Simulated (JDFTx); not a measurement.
# A series of single points on Li₂S

System: Li₂S (Fm-3m, 3 atoms in the cell).
Method: Kohn-Sham DFT of a periodic cell, PBEsol, PseudoDojo-SR-PBEsol-0.4.1-standard, no spin polarisation (JDFTx 1.7.0 (patched build)).

The 7 runs differ only in the geometry, by an even scaling of the cell at fixed fractional positions. The structure derives from an entry of the Crystallography Open Database.

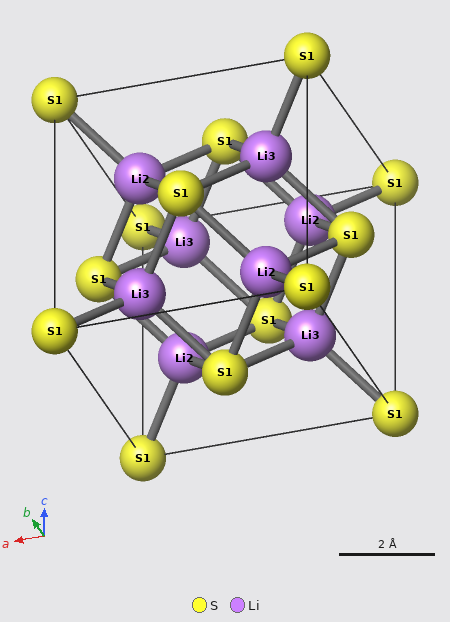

Figure 1. The structure of run 4 (ball-and-stick view of the cell 4 times as large as that of the calculation, set on its symmetry axes, seen at an oblique angle; atoms are numbered from 1 in the order of the input). An atom can appear more than once, as a periodic image.

### Input of run 4
```
lattice \
    0.0000000000     5.3753259615     5.3753259615 \
    5.3753259615     0.0000000000     5.3753259615 \
    5.3753259615     5.3753259615     0.0000000000
coords-type Lattice
ion S      0.0000000000     0.0000000000     0.0000000000 1
ion Li     0.7500000000     0.7500000000     0.7500000000 1
ion Li     0.2500000000     0.2500000000     0.2500000000 1

ion-species pseudo/S.upf
ion-species pseudo/Li.upf
elec-cutoff 37 296
elec-ex-corr gga-PBEsol
kpoint-folding 8 8 8
elec-smearing Fermi 0.0018374661
elec-n-bands 11
electronic-SCF nIterations 100 energyDiffThreshold 1e-09
electronic-minimize nIterations 30 energyDiffThreshold 1e-7
forces-output-coords Cartesian

dump-name run.$VAR
dump End Ecomponents EigStats BandEigs Kpoints Forces Stress ElecDensity Dtot KEdensity
```

Command:
```bash
jdftx -c 1 -i Li2S.in -o Li2S.out
```

Run 3 differs from it as follows:
```diff
-    0.0000000000     5.3753259615     5.3753259615 \
-    5.3753259615     0.0000000000     5.3753259615 \
-    5.3753259615     5.3753259615     0.0000000000
+    0.0000000000     5.3392488612     5.3392488612 \
+    5.3392488612     0.0000000000     5.3392488612 \
+    5.3392488612     5.3392488612     0.0000000000
```

### Results, with one run withheld

| run | volume per atom (Å³) | free energy per atom, from the lowest run given (meV) | pressure (GPa) | gap on the mesh (eV) |
| --- | --- | --- | --- | --- |
| 1 | 14.423 | 3.30 | 1.99 | 3.17 |
| 2 | 14.730 | 0.42 | 0.98 | 3.19 |
| 3 | 15.037 | ? | ? | ? |
| 4 | 15.344 | 0.00 | −0.75 | 3.22 |
| 5 | 15.650 | 2.13 | −1.50 | 3.23 |
| 6 | 15.957 | 5.63 | −2.18 | 3.25 |
| 7 | 16.264 | 10.36 | −2.79 | 3.26 |

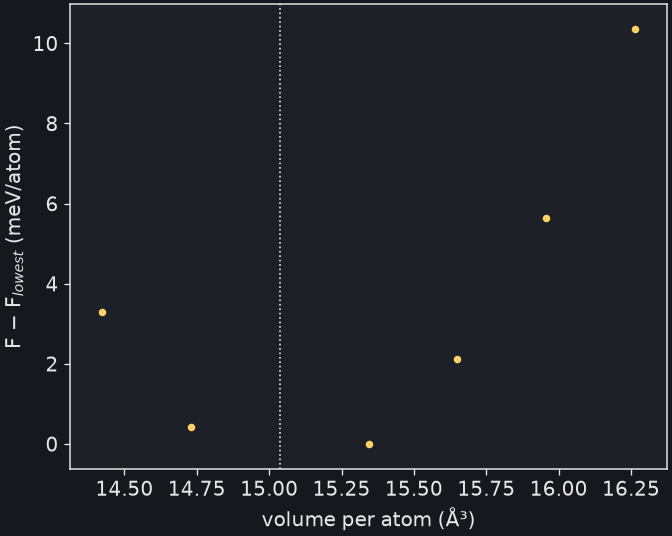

Figure 2. Free energy per atom of the runs given; the dotted line marks run 3.

What should run 3 give?

A cubic polynomial in V^(−2/3) (the Birch–Murnaghan form), fitted to the 6 runs given, misses them by under 0.01 meV per atom. With x = V^(−2/3) − 0.16175 Å⁻², it reads F = 0.1385 − 716.76 x + 1.6659e+05 x² − 46088 x³ (meV per atom). At run 3 it gives −0.62 meV per atom, and the run itself gives −0.62. The slope of the fit gives a pressure −dF/dV of 0.09 GPa there, and the run prints 0.07 GPa. The fit has its minimum at 15.070 Å³ per atom, where V d²F/dV² gives 42.2 GPa: the bulk modulus at this level, since symmetry fixes the shape and the positions. The gap on the mesh goes, without turning, from 3.17 eV in run 1 to 3.26 eV in run 7; run 3 has 3.21 eV. These are gaps of this functional on this mesh, which can miss the band edges; they aren't the measured gap.

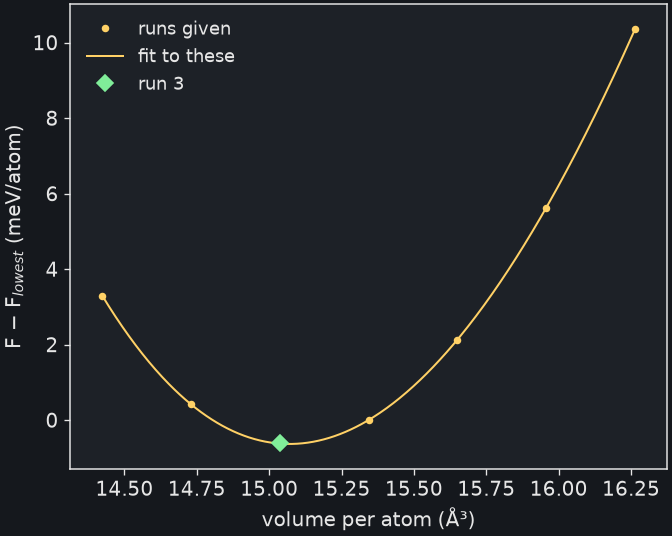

Figure 3. The fit and the withheld run.

### Some lines of the output (run 3)
```
[...]
unit cell volume = 304.418
     Etot =      -24.7136666613915814
        F =      -24.7136666613915814
	HOMO-LUMO gap: +0.117830
	Optical gap  : +0.155222 at state 0 ( [ +0.000000 +0.000000 +0.000000 ] spin 0 )
```

Run times: 7 timed runs behind this (PBEsol equation of state; inputs of 3 atoms) took 79 to 83 s of wall time each (median 82 s), on one thread of Arm Neoverse V1. The hosts were shared with other jobs, which can slow a run.
